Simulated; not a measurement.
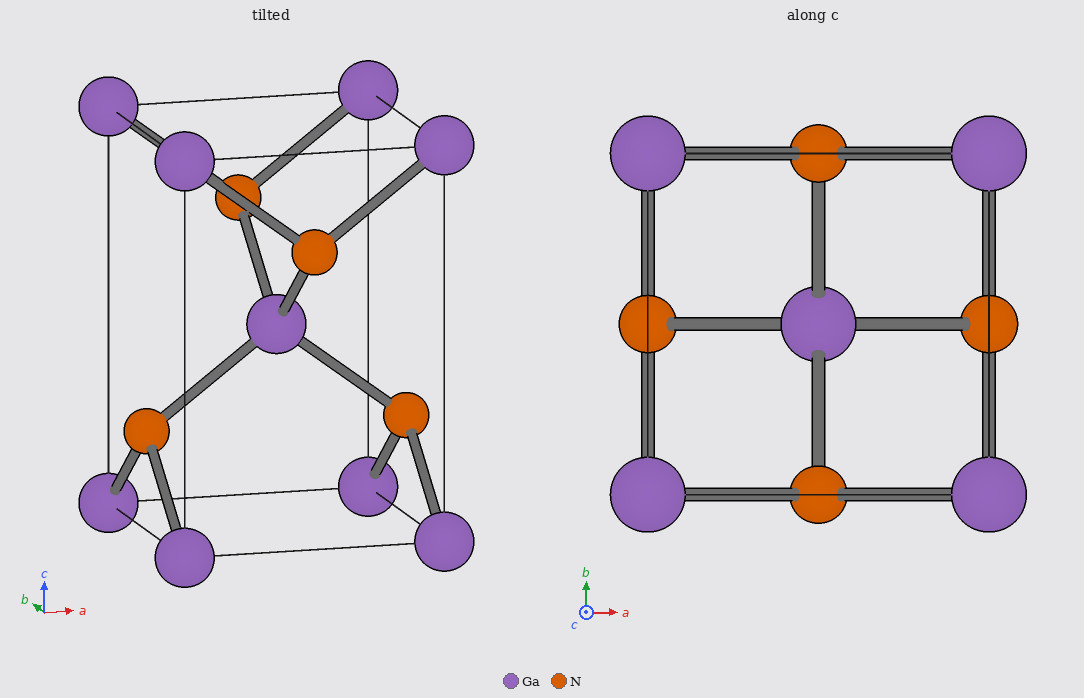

Drawn in the ball-and-stick manner and seen slightly off an axis and along the c axis. Atoms at the boundary of the conventional unit cell (the box) are drawn once for each face, edge or corner they touch.

GaN, space group I-4m2 (No. 119), a = 3.180 Å, b = 3.180 Å, c = 4.767 Å, α = 90.00°, β = 90.00°, γ = 90.00°. The starting point was a structure listed in the Materials Project. The cell was then strained or its atoms displaced on purpose. The program was used for an electronic-structure calculation on it.

This one geometry was computed with an electronic-structure code (DFT, plane waves, PAW) at three levels of theory: r2SCAN, PBE and HSE06. It was relaxed with r2SCAN and then strained.

> Which level gives the highest pressure at this volume, and what does that say about its equilibrium volume?

Highest: PBE (-4.2 GPa), which points to the largest equilibrium volume. Lowest, with the smallest volume: r2SCAN (-10.2 GPa) and HSE06 (-10.4 GPa). Levels within 0.5 GPa of each other can't be told apart.

> How does the band gap change with the level of theory?

PBE: a gap of 1.27 eV, direct; r2SCAN: a gap of 1.67 eV, direct; HSE06: a gap of 2.46 eV, direct.

> Collect the results in a table.

| level | cutoff (eV) | k-mesh of the run's cell | gap (eV) | pressure (GPa) |
| --- | --- | --- | --- | --- |
| r2SCAN | 500 | 10×10×10 | 1.67 | -10.2 |
| PBE | 420 | 10×10×10 | 1.27 | -4.2 |
| HSE06 | 420 | 6×6×6 | 2.46 | -10.4 |

Gaps are taken on the k-mesh, the band path or extra points of each run.

Wall-clock times with 2 atoms in the input: PBE single point, 1.9 s; r2SCAN single point, 4.1 s; HSE06 single point, 27 s. They ran on 4 threads of Arm Neoverse N1. Launch command: `dft run input.yaml --threads 4 --pin off --max-ram 3686MiB --backend cpu --events-out ev --progress --plain --runs-dir out`. This isn't a like-for-like benchmark. The hosts were shared, so the times are rough. The program was a development build.
